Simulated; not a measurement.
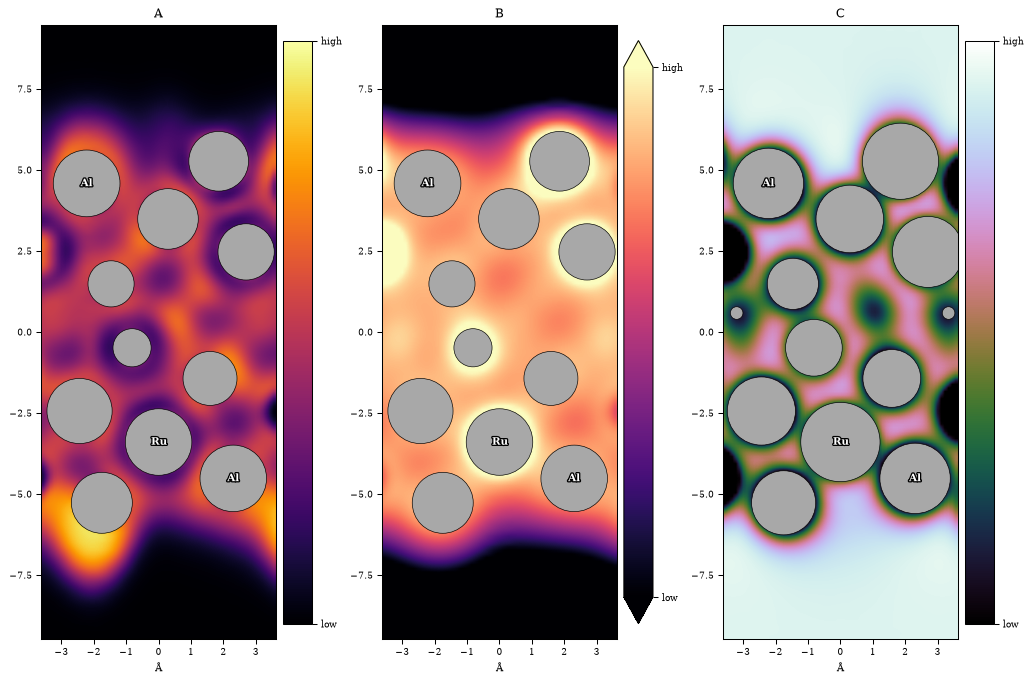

Al2Ru (slab): 3 fields on the (110) plane of the calculation cell, a cut from vacuum to vacuum, with unlabelled colour scales. Grey discs cover the atomic cores.

Computed without spin polarisation.

These are results of DFT PBE, scalar-relativistic, plane waves, PAW, not measurements.

Which field does each panel show? The fields are: electron localisation function, electrostatic potential energy of an electron and valence pseudo-density.

Answer. Panel A: electron localisation function. Panel B: valence pseudo-density. Panel C: electrostatic potential energy of an electron (low next to the atoms, rising into the space between them). From the grid: Al–Ru (2.57 Å): ρ at the midpoint is about 0.38 e/Å³; the ELF is about 0.40 at the midpoint.

Timing: the PBE relaxation behind this (12 atoms in its input) took 6.2 min of wall time on one thread of Intel Xeon 6975P-C (Granite Rapids), with a peak memory of 1 GiB. The host was shared with other jobs. The program was a development build.
